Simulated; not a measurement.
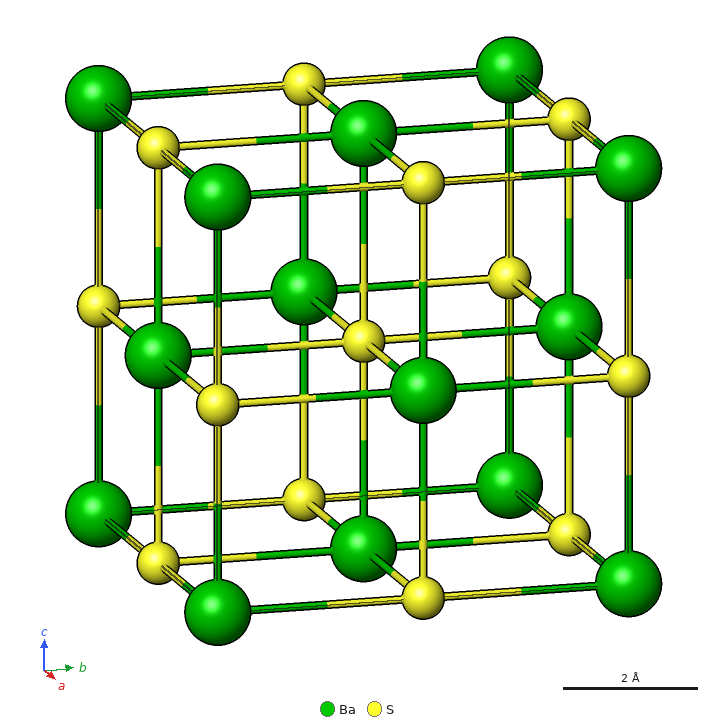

A ball-and-stick rendering, viewed slightly off an axis. The lines enclose the conventional unit cell; boundary atoms appear with their images.

The bonds drawn are Ba–S up to 4.04 Å (cut-off distances).

### What ratio of elements does the structure have?

BaS. The cell holds 4 Ba, 4 S, counting shared atoms by their share.

### What kind of lattice is this?

Face-centred cubic.

### What is the Hermann-Mauguin symbol of the space group?

Fm-3m (No. 225), with Ba on 4a and S on 4b.

### What is S bonded to?

Each S has six Ba in an octahedral arrangement at about 3.2 Å.

### How far does the bonding extend?

The bonds build a three-dimensional framework.

It goes back to a structure listed in the Materials Project. The cell was then strained or its atoms displaced on purpose. A calculation with the program used it as input.

Time and hardware: the run behind this (2 atoms in its input) took 6.2 s on one thread (processor not recorded). The program was a development build.
